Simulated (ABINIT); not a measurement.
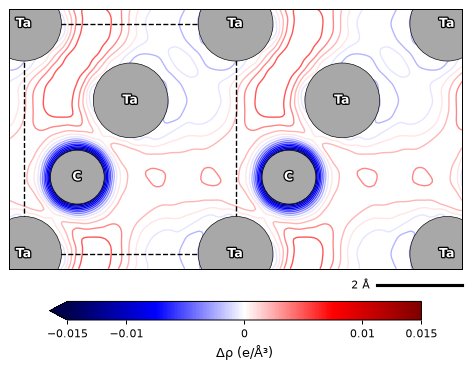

Ta2C. Difference of the valence pseudo-densities of two functionals at the same geometry, on the (110) plane of the calculation cell: one of AM05 and PW91 less the other.

Space group P-3m1.

Both computed with ABINIT (plane waves, PAW), on the same k-point mesh. Grey discs cover the atomic cores.

### Which was subtracted from which, and what does the map show?

It is AM05 less PW91. Against PW91, AM05 gives less density around C (−0.006 e/Å³ on average at 0.8 Å from the nucleus) and more density in the space between the atoms (+0.002 e/Å³ on average).

Wall-clock times with 3 atoms in the input: AM05 single point, 97 s; PW91 single point, 98 s. They ran on one thread of Arm Neoverse V1. This isn't a like-for-like benchmark. The hosts were shared, so the times are rough.
